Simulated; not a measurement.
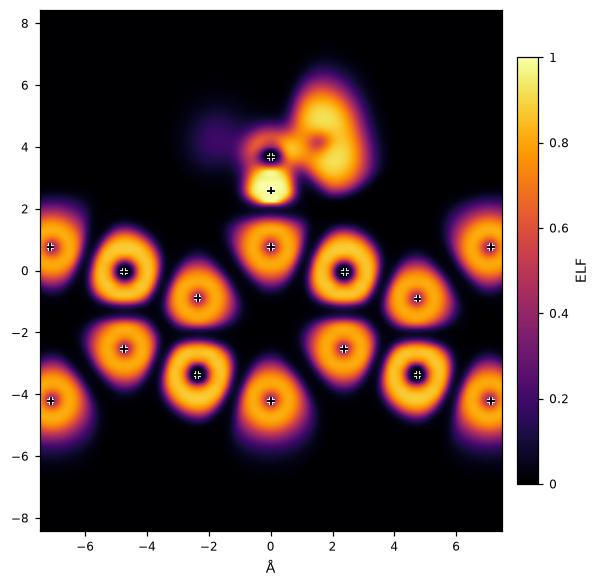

The electron localisation function on a plane through atoms (crosses mark nuclei in the plane).

Computed with an electronic-structure code, DFT PBE+D3(BJ), scalar-relativistic, plane waves, PAW.

Candidates:
A. C, a = 2.47 Å, b = 2.47 Å, c = 10.05 Å, α = 90.00°, β = 90.00°, γ = 120.00°. Space group R-3m.
B. Sr8HCCl3F16 (slab), a = 8.23 Å, b = 8.23 Å, c = 24.74 Å, α = 90.00°, β = 90.00°, γ = 120.00°. 
C. H3C20N (slab), a = 7.40 Å, b = 7.40 Å, c = 19.60 Å, α = 90.00°, β = 90.00°, γ = 120.00°. 

Which candidate gave the map?

Candidate B: Sr8HCCl3F16 on the (110) plane of the calculation cell, a cut from vacuum to vacuum, which holds F, Sr, C and H. C–H (1.10 Å): the ELF is about 1 at the midpoint; an ordinary covalent bond to hydrogen. Sr–F (2.47 Å): the ELF is about 0.10 at the midpoint (a largely ionic contact).

Cost: 3 timed runs behind this (inputs of 2 to 29 atoms) took 23 s to 7.2 min of wall time each, on 1 to 4 threads of Arm Neoverse V1 or Intel Xeon Platinum 8375C (Ice Lake). The hosts were shared, so the times are rough. The program was a development build.
